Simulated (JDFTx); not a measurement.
**Run report: As, geometry relaxation (part 2 of 3)**

As (R-3m, 2 atoms in the cell); Kohn-Sham DFT of a periodic cell, TPSS, SG15-PBE-1.2, no spin polarisation (JDFTx 1.7.0 (patched build)); cutoff 1088.45 eV, 3×3×3 k-mesh, fermi-dirac of 0.05 eV. The structure derives from an entry of the Crystallography Open Database.

Geometry of the input (Å; fractional positions):
```
1.8808  1.0859  3.5141
-1.8808  1.0859  3.5141
0.0000  -2.1718  3.5141
As 0.2260  0.2260  0.2260
As 0.7740  0.7740  0.7740
```

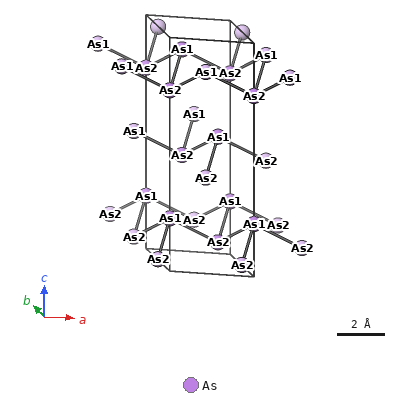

*The starting structure (ball-and-stick view of the cell 3 times as large as that of the calculation, set on its symmetry axes, seen slightly off an axis; neighbours outside the cell are drawn fainter; atoms are numbered from 1 in the order of the input). An atom can appear more than once, as a periodic image.*

## What the program printed, continued
```
Setting wave functions to eigenvectors of Hamiltonian
# Lattice vectors:
R =
[      3.61307     -3.61307            0  ]
[      2.08601      2.08601     -4.17201  ]
[      6.64076      6.64076      6.64076  ]
unit cell volume = 300.304

# Strain tensor in Cartesian coordinates:
[    0.0165661            0            0  ]
[            0    0.0165661            0  ]
[            0            0  2.21653e-05  ]

# Stress tensor in Cartesian coordinates [Eh/a0^3]:
[ -0.000111744            0            0  ]
[            0 -0.000111744            0  ]
[            0            0  3.95288e-05  ]

# Ionic positions in lattice coordinates:
ion As   0.226273908616460   0.226273908616460   0.226273908616453 1
ion As   0.773726091383540   0.773726091383540   0.773726091383547 1

# Forces in Cartesian coordinates:
force As  -0.000000000000000   0.000000000000000  -0.002124021315097 1
force As  -0.000000000000000  -0.000000000000000   0.002124021315098 1

# Energy components:
   Eewald =      -13.1639340808680938
       EH =        0.7461831461786237
     Eloc =       -4.4316061952796684
      Enl =        3.2395752748589088
      Exc =       -3.1090095944926190
       KE =        4.0435613474659045
-------------------------------------
     Etot =      -12.6752301021369433
       TS =        0.0000000078784774
-------------------------------------
        F =      -12.6752301100154199

LatticeMinimize: Iter:   2  F: -12.675230110015420  |grad|_K:  7.973e-03  alpha:  1.000e+00  linmin: -9.736e-01

-------- Electronic minimization -----------
Will mix electronic and kinetic density at each iteration.
	FillingsUpdate:  mu: +0.257251583  nElectrons: 10.000000
	FillingsUpdate:  mu: +0.238178648  nElectrons: 10.000000
SCF: Cycle:  0   F: -12.675673275809560   dF: -2.507e-03   |Residual|: 2.126e-02   |deigs|: 3.841e-04
	FillingsUpdate:  mu: +0.239430805  nElectrons: 10.000000
SCF: Cycle:  1   F: -12.675877679335466   dF: -2.044e-04   |Residual|: 1.169e-02   |deigs|: 1.417e-03
	FillingsUpdate:  mu: +0.241012980  nElectrons: 10.000000
SCF: Cycle:  2   F: -12.675957839038634   dF: -8.016e-05   |Residual|: 1.585e-03   |deigs|: 1.685e-03
	FillingsUpdate:  mu: +0.240959675  nElectrons: 10.000000
SCF: Cycle:  3   F: -12.675958930075666   dF: -1.091e-06   |Residual|: 5.537e-04   |deigs|: 9.661e-05
	FillingsUpdate:  mu: +0.241039425  nElectrons: 10.000000
SCF: Cycle:  4   F: -12.675959101101267   dF: -1.710e-07   |Residual|: 1.526e-04   |deigs|: 8.194e-05
	FillingsUpdate:  mu: +0.241031751  nElectrons: 10.000000
SCF: Cycle:  5   F: -12.675959117590130   dF: -1.649e-08   |Residual|: 4.439e-05   |deigs|: 1.206e-05
	FillingsUpdate:  mu: +0.241029883  nElectrons: 10.000000
SCF: Cycle:  6   F: -12.675959120015124   dF: -2.425e-09   |Residual|: 1.453e-05   |deigs|: 2.995e-06
	FillingsUpdate:  mu: +0.241029069  nElectrons: 10.000000
SCF: Cycle:  7   F: -12.675959120165594   dF: -1.505e-10   |Residual|: 8.898e-06   |deigs|: 8.931e-07
	FillingsUpdate:  mu: +0.241029980  nElectrons: 10.000000
SCF: Cycle:  8   F: -12.675959120255092   dF: -8.950e-11   |Residual|: 1.606e-06   |deigs|: 9.851e-07
SCF: Converged (|Delta E|<1.000000e-09 for 2 iters).

Setting wave functions to eigenvectors of Hamiltonian
# Lattice vectors:
R =
[       3.6705      -3.6705            0  ]
[      2.11916      2.11916     -4.23833  ]
[      6.61743      6.61743      6.61743  ]
unit cell volume = 308.837

# Strain tensor in Cartesian coordinates:
[    0.0327241            0            0  ]
[            0    0.0327241  1.77078e-14  ]
[            0  1.79935e-14  -0.00349188  ]

# Stress tensor in Cartesian coordinates [Eh/a0^3]:
[ -1.59221e-05            0            0  ]
[            0 -1.59221e-05            0  ]
[            0            0  5.78688e-05  ]

# Ionic positions in lattice coordinates:
ion As   0.225111760311818   0.225111760311818   0.225111760311839 1
ion As   0.774888239688182   0.774888239688182   0.774888239688161 1

# Forces in Cartesian coordinates:
force As  -0.000000000000000   0.000000000000000  -0.001046941250212 1
force As   0.000000000000000  -0.000000000000000   0.001046941250212 1

# Energy components:
   Eewald =      -13.0334124890898426
       EH =        0.7738190579703232
     Eloc =       -4.5654661824729086
      Enl =        3.2313777351321074
      Exc =       -3.0948758249825556
       KE =        4.0125985862782363
-------------------------------------
     Etot =      -12.6759591171646413
       TS =        0.0000000030904505
-------------------------------------
        F =      -12.6759591202550919

LatticeMinimize: Iter:   3  F: -12.675959120255092  |grad|_K:  3.252e-03  alpha:  1.000e+00  linmin: -3.489e-01

-------- Electronic minimization -----------
Will mix electronic and kinetic density at each iteration.
	FillingsUpdate:  mu: +0.241029980  nElectrons: 10.000000
	FillingsUpdate:  mu: +0.239569894  nElectrons: 10.000000
SCF: Cycle:  0   F: -12.676063064011478   dF: -7.901e-04   |Residual|: 9.040e-03   |deigs|: 1.417e-04
	FillingsUpdate:  mu: +0.239717842  nElectrons: 10.000000
SCF: Cycle:  1   F: -12.676103636239546   dF: -4.057e-05   |Residual|: 4.868e-03   |deigs|: 3.113e-04
	FillingsUpdate:  mu: +0.239887994  nElectrons: 10.000000
SCF: Cycle:  2   F: -12.676116912669947   dF: -1.328e-05   |Residual|: 8.945e-04   |deigs|: 3.160e-04
	FillingsUpdate:  mu: +0.239883893  nElectrons: 10.000000
SCF: Cycle:  3   F: -12.676117362247439   dF: -4.496e-07   |Residual|: 3.237e-04   |deigs|: 4.145e-05
	FillingsUpdate:  mu: +0.239898319  nElectrons: 10.000000
SCF: Cycle:  4   F: -12.676117470311052   dF: -1.081e-07   |Residual|: 8.919e-05   |deigs|: 2.101e-05
	FillingsUpdate:  mu: +0.239896613  nElectrons: 10.000000
SCF: Cycle:  5   F: -12.676117479436904   dF: -9.126e-09   |Residual|: 2.751e-05   |deigs|: 2.941e-06
	FillingsUpdate:  mu: +0.239896924  nElectrons: 10.000000
SCF: Cycle:  6   F: -12.676117481114405   dF: -1.678e-09   |Residual|: 9.063e-06   |deigs|: 9.131e-07
	FillingsUpdate:  mu: +0.239897107  nElectrons: 10.000000
SCF: Cycle:  7   F: -12.676117481380933   dF: -2.665e-10   |Residual|: 4.581e-06   |deigs|: 1.894e-07
	FillingsUpdate:  mu: +0.239897281  nElectrons: 10.000000
SCF: Cycle:  8   F: -12.676117481473492   dF: -9.256e-11   |Residual|: 7.890e-07   |deigs|: 2.118e-07
SCF: Converged (|Delta E|<1.000000e-09 for 2 iters).

Setting wave functions to eigenvectors of Hamiltonian
# Lattice vectors:
R =
[      3.69232     -3.69232            0  ]
[      2.13176      2.13176     -4.26352  ]
[      6.55586      6.55586      6.55586  ]
unit cell volume = 309.613

# Strain tensor in Cartesian coordinates:
[    0.0388631            0            0  ]
[            0    0.0388631  6.59465e-14  ]
[            0  6.75388e-14   -0.0127624  ]

# Stress tensor in Cartesian coordinates [Eh/a0^3]:
[  2.64786e-06            0            0  ]
[            0  2.64786e-06            0  ]
[            0            0  3.78051e-05  ]

# Ionic positions in lattice coordinates:
ion As   0.224283318634192   0.224283318634192   0.224283318634234 1
ion As   0.775716681365808   0.775716681365808   0.775716681365766 1

# Forces in Cartesian coordinates:
force As  -0.000000000000000  -0.000000000000000   0.001262094038254 1
force As  -0.000000000000000   0.000000000000000  -0.001262094038254 1

# Energy components:
   Eewald =      -13.0186992904712415
       EH =        0.7764347182042690
     Eloc =       -4.5804693240636150
      Enl =        3.2308066009849457
      Exc =       -3.0937130716027545
       KE =        4.0095228896533222
-------------------------------------
     Etot =      -12.6761174772950724
       TS =        0.0000000041784195
-------------------------------------
        F =      -12.6761174814734918

LatticeMinimize: Iter:   4  F: -12.676117481473492  |grad|_K:  2.518e-03  alpha:  1.000e+00  linmin: -1.833e-01

-------- Electronic minimization -----------
Will mix electronic and kinetic density at each iteration.
	FillingsUpdate:  mu: +0.239897281  nElectrons: 10.000000
	FillingsUpdate:  mu: +0.244721887  nElectrons: 10.000000
SCF: Cycle:  0   F: -12.676093066318845   dF: -2.375e-04   |Residual|: 8.549e-03   |deigs|: 3.739e-05
	FillingsUpdate:  mu: +0.244276489  nElectrons: 10.000000
SCF: Cycle:  1   F: -12.676153929691729   dF: -6.086e-05   |Residual|: 4.418e-03   |deigs|: 5.924e-04
	FillingsUpdate:  mu: +0.243791277  nElectrons: 10.000000
[... 5 further cycles ...]
SCF: Cycle:  7   F: -12.676175425120125   dF: -2.991e-10   |Residual|: 6.052e-06   |deigs|: 1.244e-06
	FillingsUpdate:  mu: +0.243737307  nElectrons: 10.000000
SCF: Cycle:  8   F: -12.676175425191332   dF: -7.121e-11   |Residual|: 1.761e-06   |deigs|: 2.427e-07
SCF: Converged (|Delta E|<1.000000e-09 for 2 iters).

Setting wave functions to eigenvectors of Hamiltonian
# Lattice vectors:
R =
[      3.68614     -3.68614            0  ]
[      2.12819      2.12819     -4.25639  ]
[      6.52529      6.52529      6.52529  ]
unit cell volume = 307.138

# Strain tensor in Cartesian coordinates:
[    0.0371245            0            0  ]
[            0    0.0371245  8.97614e-14  ]
[            0  9.24052e-14    -0.017366  ]

# Stress tensor in Cartesian coordinates [Eh/a0^3]:
[ -9.99129e-06            0            0  ]
[            0 -9.99129e-06            0  ]
[            0            0  2.50326e-05  ]

# Ionic positions in lattice coordinates:
ion As   0.224725716556072   0.224725716556072   0.224725716556103 1
ion As   0.775274283443928   0.775274283443928   0.775274283443897 1

# Forces in Cartesian coordinates:
force As   0.000000000000000  -0.000000000000000   0.000613893585573 1
force As  -0.000000000000000  -0.000000000000000  -0.000613893585573 1

# Energy components:
   Eewald =      -13.0615414668262861
       EH =        0.7633822538060631
     Eloc =       -4.5291755378787775
      Enl =        3.2325466969231988
      Exc =       -3.0966975322097094
       KE =        4.0153101643458475
-------------------------------------
     Etot =      -12.6761754218396625
       TS =        0.0000000033516694
-------------------------------------
        F =      -12.6761754251913317

LatticeMinimize: Iter:   5  F: -12.676175425191332  |grad|_K:  1.591e-03  alpha:  1.000e+00  linmin: -3.057e-01

-------- Electronic minimization -----------
Will mix electronic and kinetic density at each iteration.
	FillingsUpdate:  mu: +0.243737307  nElectrons: 10.000000
	FillingsUpdate:  mu: +0.245313022  nElectrons: 10.000000
SCF: Cycle:  0   F: -12.676175169427207   dF: -1.507e-04   |Residual|: 5.614e-03   |deigs|: 2.420e-05
	FillingsUpdate:  mu: +0.245117954  nElectrons: 10.000000
SCF: Cycle:  1   F: -12.676204591136289   dF: -2.942e-05   |Residual|: 2.866e-03   |deigs|: 3.266e-04
	FillingsUpdate:  mu: +0.244908666  nElectrons: 10.000000
[... 4 further cycles ...]
SCF: Cycle:  6   F: -12.676214951961045   dF: -9.797e-10   |Residual|: 6.411e-06   |deigs|: 2.285e-06
	FillingsUpdate:  mu: +0.244880420  nElectrons: 10.000000
SCF: Cycle:  7   F: -12.676214952027932   dF: -6.689e-11   |Residual|: 5.001e-06   |deigs|: 1.768e-07
SCF: Converged (|Delta E|<1.000000e-09 for 2 iters).

Setting wave functions to eigenvectors of Hamiltonian
# Lattice vectors:
R =
[      3.69071     -3.69071            0  ]
[      2.13083      2.13083     -4.26167  ]
[       6.4944       6.4944       6.4944  ]
unit cell volume = 306.443

# Strain tensor in Cartesian coordinates:
[    0.0384112            0            0  ]
[            0    0.0384112  1.14228e-13  ]
[            0  1.17685e-13   -0.0220179  ]

# Stress tensor in Cartesian coordinates [Eh/a0^3]:
[ -4.77081e-06            0            0  ]
[            0 -4.77081e-06            0  ]
[            0            0  1.72786e-05  ]

# Ionic positions in lattice coordinates:
ion As   0.224982166664654   0.224982166664654   0.224982166664679 1
ion As   0.775017833335346   0.775017833335346   0.775017833335321 1

# Forces in Cartesian coordinates:
force As  -0.000000000000000   0.000000000000000  -0.000003180795588 1
force As  -0.000000000000000  -0.000000000000000   0.000003180795588 1

# Energy components:
   Eewald =      -13.0781857979623055
       EH =        0.7559177150048413
     Eloc =       -4.5047436545599497
      Enl =        3.2326545621197358
      Exc =       -3.0967585555891302
       KE =        4.0149007820593106
-------------------------------------
     Etot =      -12.6762149489274982
       TS =        0.0000000031004339
-------------------------------------
        F =      -12.6762149520279319

LatticeMinimize: Iter:   6  F: -12.676214952027932  |grad|_K:  8.582e-04  alpha:  1.000e+00  linmin: -5.788e-01

-------- Electronic minimization -----------
Will mix electronic and kinetic density at each iteration.
	FillingsUpdate:  mu: +0.244880420  nElectrons: 10.000000
	FillingsUpdate:  mu: +0.245692986  nElectrons: 10.000000
SCF: Cycle:  0   F: -12.676226122932327   dF: -3.394e-05   |Residual|: 1.911e-03   |deigs|: 5.097e-06
	FillingsUpdate:  mu: +0.245613367  nElectrons: 10.000000
SCF: Cycle:  1   F: -12.676227907607142   dF: -1.785e-06   |Residual|: 1.061e-03   |deigs|: 1.072e-04
	FillingsUpdate:  mu: +0.245515559  nElectrons: 10.000000
[... 3 further cycles ...]
SCF: Cycle:  5   F: -12.676228718270462   dF: -7.026e-10   |Residual|: 5.991e-06   |deigs|: 1.057e-06
	FillingsUpdate:  mu: +0.245513848  nElectrons: 10.000000
SCF: Cycle:  6   F: -12.676228718363703   dF: -9.324e-11   |Residual|: 1.964e-06   |deigs|: 3.313e-07
SCF: Converged (|Delta E|<1.000000e-09 for 2 iters).

Setting wave functions to eigenvectors of Hamiltonian
# Lattice vectors:
R =
[      3.69339     -3.69339            0  ]
[      2.13238      2.13238     -4.26476  ]
[      6.47663      6.47663      6.47663  ]
unit cell volume = 306.048

# Strain tensor in Cartesian coordinates:
[    0.0391647            0            0  ]
[            0    0.0391647  1.28369e-13  ]
[            0  1.32135e-13   -0.0246946  ]

# Stress tensor in Cartesian coordinates [Eh/a0^3]:
[ -3.45812e-06            0            0  ]
[            0 -3.45812e-06            0  ]
[            0            0  1.11422e-05  ]

# Ionic positions in lattice coordinates:
ion As   0.224982715594613   0.224982715594613   0.224982715594639 1
ion As   0.775017284405387   0.775017284405387   0.775017284405361 1

# Forces in Cartesian coordinates:
force As   0.000000000000000  -0.000000000000000   0.000088495898648 1
force As  -0.000000000000000   0.000000000000000  -0.000088495898649 1

# Energy components:
   Eewald =      -13.0856544953472493
       EH =        0.7530426137119126
     Eloc =       -4.4947691892586175
      Enl =        3.2328721910550340
      Exc =       -3.0970828699205617
       KE =        4.0153630345096278
-------------------------------------
     Etot =      -12.6762287152498576
       TS =        0.0000000031138455
-------------------------------------
        F =      -12.6762287183637028

LatticeMinimize: Iter:   7  F: -12.676228718363703  |grad|_K:  5.760e-04  alpha:  1.000e+00  linmin: -9.981e-01
```

Hardware: the TPSS cell relaxation behind this (2 atoms in its input), on one thread of AMD EPYC 9R45 (Zen 5). Launch command: `jdftx -c 1 -i As.in -o As.out`.
